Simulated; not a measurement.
# Zr7CO16 (cell with a defect): what the fields show

```
C Zr O
1.0
     4.25119    0.00000    5.21496
    -5.12821    5.21126    0.00738
    -5.12821   -5.21126    0.00738
C Zr O
1 7 16
Direct
  0.85471 0.88724 0.00582
  0.78925 0.52067 0.55603
  0.28362 0.56180 0.01661
  0.28620 0.06455 0.52396
  0.69587 0.95282 0.46491
  0.71738 0.43317 0.98922
  0.20563 0.49103 0.44514
  0.23629 0.99693 0.94284
  0.83122 0.94415 0.83600
  0.84593 0.48671 0.30544
  0.34269 0.81405 0.47904
  0.35506 0.31472 0.99097
  0.03242 0.38918 0.11255
  0.01230 0.87009 0.61666
  0.46208 0.89052 0.14598
  0.48916 0.40803 0.64081
  0.52428 0.61678 0.36344
  0.50562 0.11536 0.84938
  0.00252 0.15685 0.43078
  0.97674 0.64289 0.89286
  0.67933 0.72684 0.01711
  0.63115 0.19611 0.50702
  0.15192 0.53313 0.70049
  0.08864 0.98638 0.16693
```

Method: DFT PBEsol, scalar-relativistic, plane waves, PAW.

In a PAW calculation such maps are meaningful between the atoms, not at the nuclei.

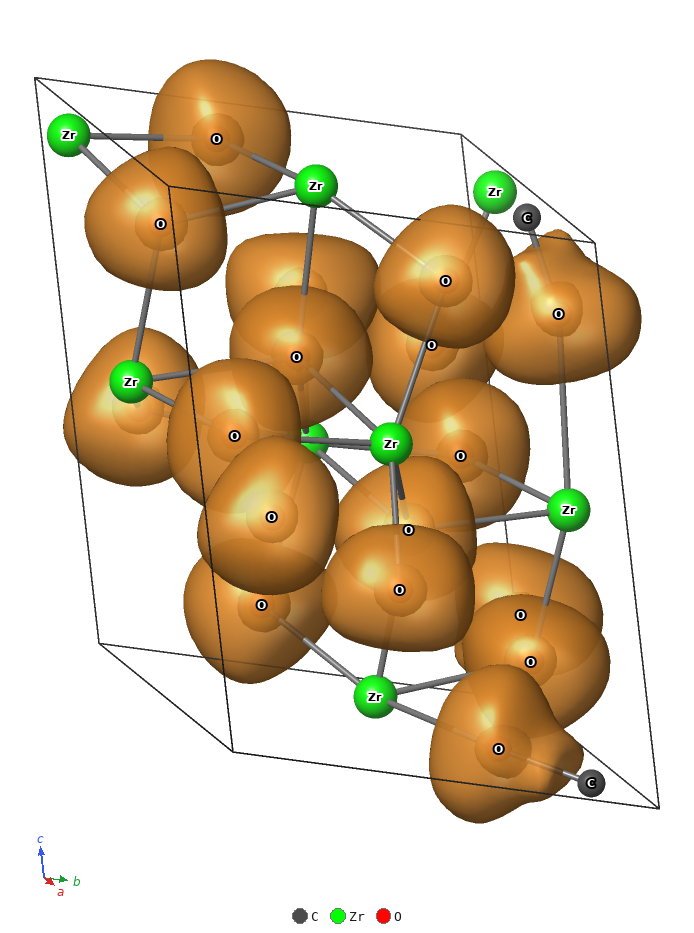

Figure 1. Isosurface of the electron localisation function at 0.65 (orange), seen slightly off an axis. Only the valence region is drawn (cores and ρ < 0.01 e/Å³ removed). Sticks mark near contacts.

Identify the bonds, lone pairs and shells in this picture.

Answer. At this value the surface marks out three regions on O in which the atom's valence shell and bonds are merged and 13 regions wrapped around O (the valence shell of each), counted in one cell of 24 atoms. Regions shared between cells count once. Along the contacts the grid gives the following. C–O (1.28 Å): the ELF peaks at about 0.85 between the atoms (inside overlapping PAW spheres, so only a guide) (a short, strongly polar bond). Zr–O (2.03 Å): the ELF peaks at about 0.80 in the valence shell of O, 0.6 Å from its nucleus, and drops to about 0.25 between the two atoms; no shared electron pair shows on this line.

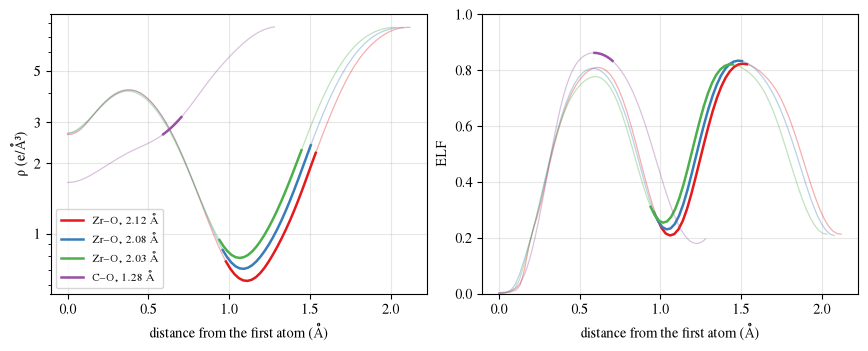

Figure 2. Valence charge density (pseudo) and electron localisation function along straight lines between neighbouring atoms. Thin, pale parts lie inside the atomic spheres.

What can be read from the curves?

Answer. Zr–O (2.12 Å): ρ at the midpoint is about 0.64 e/Å³; the ELF peaks at about 0.80 in the valence shell of O, 0.6 Å from its nucleus, and drops to about 0.20 between the two atoms: no localised pair shows between them.
Zr–O (2.08 Å): ρ at the midpoint is about 0.72 e/Å³; the ELF peaks at about 0.85 in the valence shell of O, 0.6 Å from its nucleus, and drops to about 0.25 between the two atoms: no shared electron pair shows on this line.
Zr–O (2.03 Å): ρ is about 0.81 e/Å³ halfway; the ELF peaks at about 0.80 in the valence shell of O, 0.6 Å from its nucleus, and drops to about 0.25 between the two atoms; no localised pair shows between them.
C–O (1.28 Å): the density is about 2.8 e/Å³ at the midpoint; the ELF peaks at about 0.85 between the atoms (inside overlapping PAW spheres, so only a guide); a short, strongly polar bond.

Does the calculation make it a metal, or give it a gap?

Answer. It is gapped, with a Kohn–Sham gap of 3.8 eV at the computed k-points, an upper bound to the gap of this method.

The PBEsol relaxation behind this (24 atoms in its input) took 66 s (wall time) on 8 threads of Arm Neoverse V1, with a peak memory of 0.94 GiB. Command: `dft run input.yaml --threads 8 --pin off --max-ram 16384MiB --backend cpu --events-out ev --progress --plain --runs-dir out`. The host was shared with other jobs. The program was a development build.
